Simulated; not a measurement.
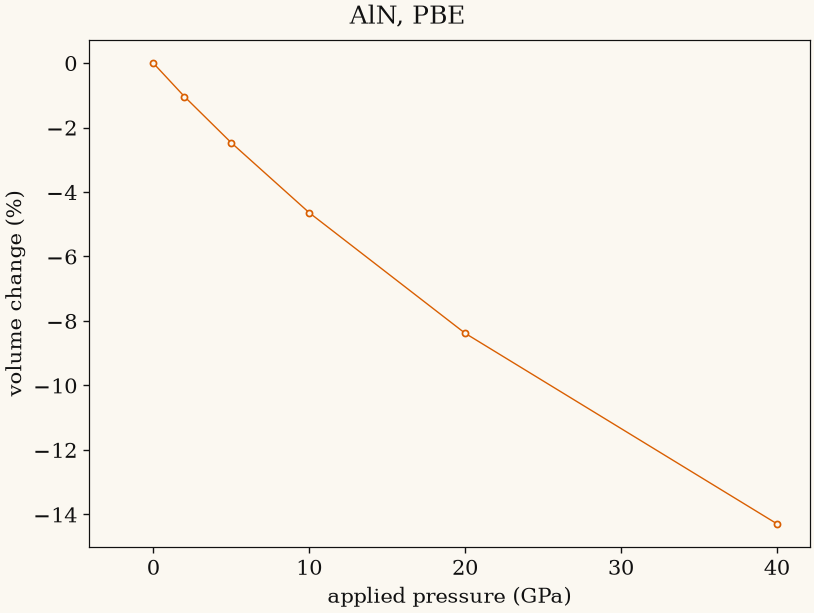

The plot gives the computed volume change against applied pressure for AlN, space group F-43m (No. 216).

Cell as given: a = 3.114 Å, b = 3.114 Å, c = 3.114 Å, α = 60.00°, β = 60.00°, γ = 60.00°; 2 atoms.

Computed with an electronic-structure code: volume, enthalpy and cell of a crystal along a series of hydrostatic pressures at zero temperature, keeping its symmetry; changes are against the given cell; the k mesh follows the cell and the gap; plane waves with PAW datasets, Γ-centred k mesh. Level: PBE, no spin polarisation.

```
                        setting     value
                    wave cutoff    420 eV
                    occupations  Gaussian
        k mesh at zero pressure  10×10×10
smearing width at zero pressure   0.02 eV
```

The point at applied pressure −2 GPa is left out of the plot. What does the calculation give there?

| applied pressure (GPa) | volume change (%) |
| --- | --- |
| −2 | 1.08 |

Time and hardware: 7 timed runs behind this (inputs of 2 atoms) needed 2.6 to 9.6 s of wall time each (median 4.7 s), on one thread of Arm Neoverse V1. Of these: PBE cell relaxation, 9.6 s. The hosts were shared, so the times are rough. The program was a development build.
